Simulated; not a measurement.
Band-structure calculation, with input and output: K2NaCrF6 (part 2 of 2)

The same run, continued: K2NaCrF6 (Fm-3m, 10 atoms in the cell); DFT PBE+U, scalar-relativistic, plane waves, PAW, Ueff = 3.7 eV on Cr d, spin-polarised; cutoff 420 eV, 6×6×6 k-mesh, Gaussian smearing of 0.02 eV, collinear spins. The structure derives from an entry of the Crystallography Open Database.

File bader_charges.tsv:
```
# site	symbol	x_ang	y_ang	z_ang	partial_charge_e	electrons	volume_ang3	relative_density_drop	shared_charge_e	partial_wave_shift_e	spin_moment_mub
# quadrature_error_electrons = 1.8e-4
0	K	2.1064	2.1064	2.1064	0.89582	18.10418	19.83	-	0.89582	0.00000	0.00195
1	K	6.3192	6.3192	6.3192	0.89582	18.10418	19.83	-	0.89582	0.00000	0.00195
2	Na	4.2128	4.2128	4.2128	0.89635	10.10365	7.93	-	0.89635	0.00060	-0.00162
3	Cr	0.0000	0.0000	0.0000	2.00580	21.99420	7.74	-	2.00580	0.00189	2.83408
4	F	1.9392	4.2128	4.2128	-0.78230	9.78230	15.70	-	-0.78230	0.00021	0.02727
5	F	4.2128	1.9392	4.2128	-0.78230	9.78230	15.70	-	-0.78230	0.00021	0.02727
6	F	6.4864	4.2128	4.2128	-0.78229	9.78229	15.70	-	-0.78229	0.00021	0.02727
7	F	4.2128	6.4864	4.2128	-0.78230	9.78230	15.70	-	-0.78230	0.00021	0.02727
8	F	4.2128	4.2128	1.9392	-0.78230	9.78230	15.70	-	-0.78230	0.00021	0.02727
9	F	4.2128	4.2128	6.4864	-0.78230	9.78230	15.70	-	-0.78230	0.00021	0.02727
```

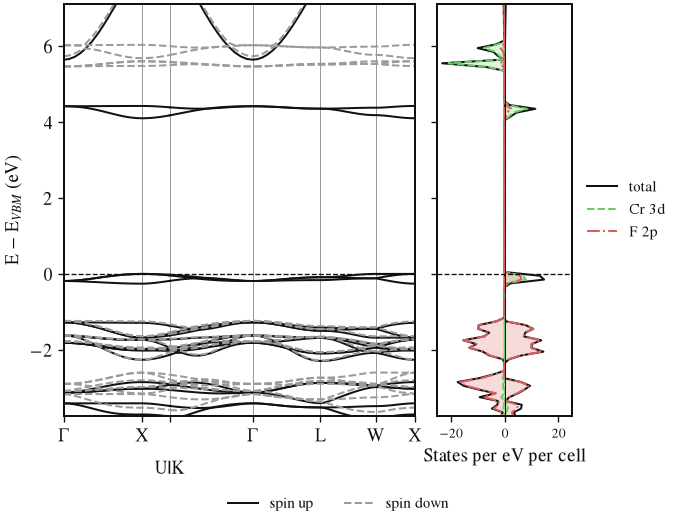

Band structure along Γ–X–U|K–Γ–L–W–X and density of states (projected on Löwdin-orthogonalised atomic shells), with energies from the valence-band top. There is a gap of 4.10 eV on this path, direct, at X.

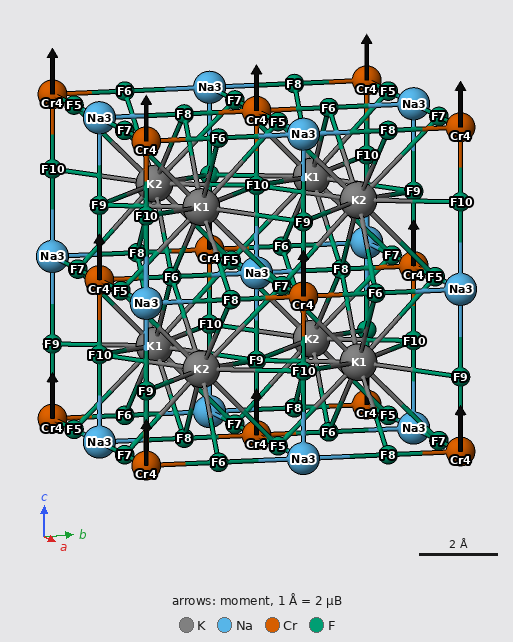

Magnetic moments of the sites as black arrows (ball-and-stick view of the cell 4 times as large as that of the calculation, set on its symmetry axes, seen slightly off an axis; atoms are numbered from 1 in the order of the input); small moments hardly show. The run is collinear, so the axis drawn is arbitrary. Site moments: Cr4 (2.43 μB). They are counted near the atoms and needn't add up to the moment of the cell.

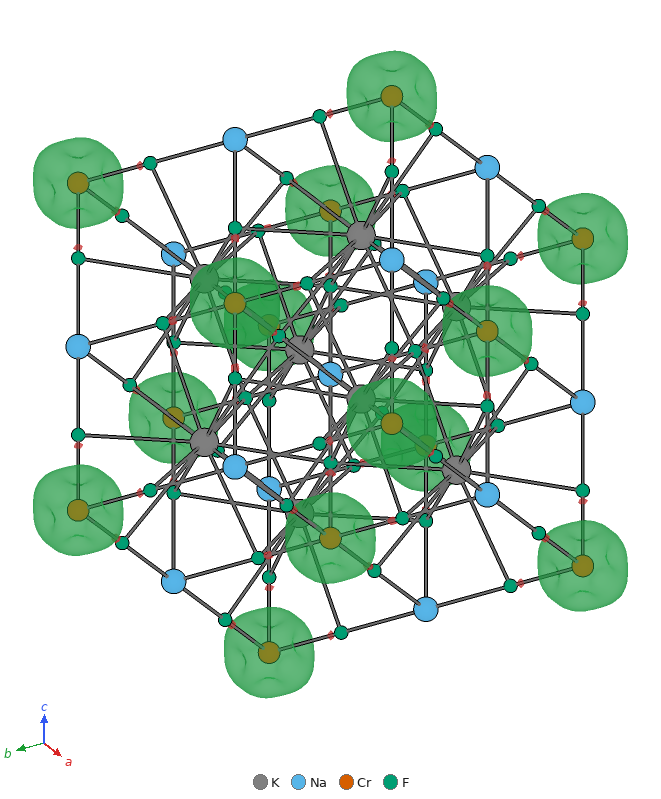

Isosurfaces of the magnetisation density (up minus down) at +0.1 (green) and −0.1 e/Å³ (red), seen at an oblique angle. Sticks mark near contacts. The outline is the cell set on symmetry axes. The cell of the calculation (10 atoms) carries 3.0 μB net. In a PAW calculation such maps are meaningful between the atoms, not at the nuclei.

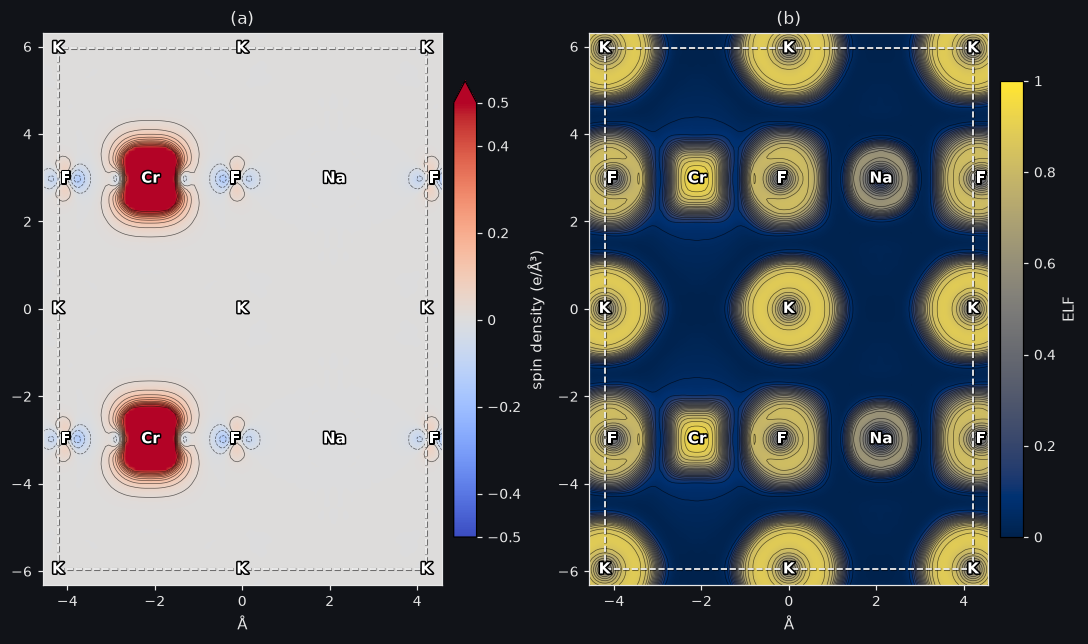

(a) spin density (up minus down); (b) ELF on the (110) plane of the conventional cell. Atoms in the plane: K, Na, Cr and F. Cr–F (1.94 Å): the ELF is about 0.15 at the midpoint. Na–F (2.27 Å): the ELF is about 0.05 at the midpoint (ionic bonding with no shared pair). K–F (2.98 Å): the ELF is about 0 at the midpoint, which marks ionic bonding with no shared pair. The strong features right at K, Na and Cr lie inside the PAW spheres (semicore, d or f shells) and say nothing about bonding. The cell of the calculation (10 atoms) carries 3.0 μB net.

This output came from the following input.

Input:
```yaml
crystal:
  lattice:
    - [0.0, 4.2127776102, 4.2127776102]
    - [4.2127776102, 0.0, 4.2127776102]
    - [4.2127776102, 4.2127776102, 0.0]
  atoms:
    - { symbol: K, position: [0.25, 0.25, 0.25] }
    - { symbol: K, position: [0.75, 0.75, 0.75] }
    - { symbol: Na, position: [0.5, 0.5, 0.5] }
    - { symbol: Cr, position: [0.0, 0.0, 0.0], spin: 2.67 }
    - { symbol: F, position: [0.7698481344, 0.2301518656, 0.2301518656] }
    - { symbol: F, position: [0.2301518656, 0.7698481344, 0.2301518656] }
    - { symbol: F, position: [0.2301518656, 0.7698481344, 0.7698481344] }
    - { symbol: F, position: [0.7698481344, 0.2301518656, 0.7698481344] }
    - { symbol: F, position: [0.2301518656, 0.2301518656, 0.7698481344] }
    - { symbol: F, position: [0.7698481344, 0.7698481344, 0.2301518656] }
basis:
  ecutwfc: 420
kpoints:
  mp_grid: { grid: [6, 6, 6] }
  band_path:
    path:
      - [[0.0, 0.0, 0.0], [0.5, 0.0, 0.5], [0.625, 0.25, 0.625]]
      - [[0.375, 0.375, 0.75], [0.0, 0.0, 0.0], [0.5, 0.5, 0.5], [0.5, 0.25, 0.75], [0.5, 0.0, 0.5]]
    npoints: 14
hamiltonian:
  xc: pbe
  hubbard: { sites: [{ species: Cr, l: d, u_eff: 3.7 }] }
scf:
  occupations: { method: gaussian, width: 0.02 }
  n_extra_bands: 25
output:
  forces: true
  stress: true
  eigenvalues: true
  populations: true
  dos: { projected: true, de: 0.02, nscf_kmesh: { grid: [9, 9, 9] } }
  bader: true
  write_density: true
  write_potential: true
  elf: true
  volumetric_format: npy
magnetization:
  spin_polarized: true
checkpoint:
  read: start.run
  write: ck
  compress: false
  write_wavefunctions: false
  write_every: 100000
```

Launch command:
```bash
dft run input.yaml --threads 2 --pin off --max-ram 5120MiB --backend cpu --events-out ev --progress --plain --runs-dir out
```

Results in brief:

```tsv
quantity	value
outcome	converged
space group (tolerance 0.01 Å)	Fm-3m (225)
electrons treated	83
free energy	−12799.7720 eV
Fermi energy	4.977 eV
gap on the k-point mesh	4.10 eV
gap on the band path	4.10 eV
net moment of the cell	3.00 μB
integrated absolute moment	3.20 μB
pressure	0.01 GPa
largest force (length of the vector)	under 0.001 eV/Å
hardware	2 threads of an x86-64 CPU, shared host
wall time	2.9 min (CPU time 4.6 min)
peak memory	1.2 GiB
```

The electronic state found may not be the lowest one. Warnings of the run: the state was not tested for a lower one.
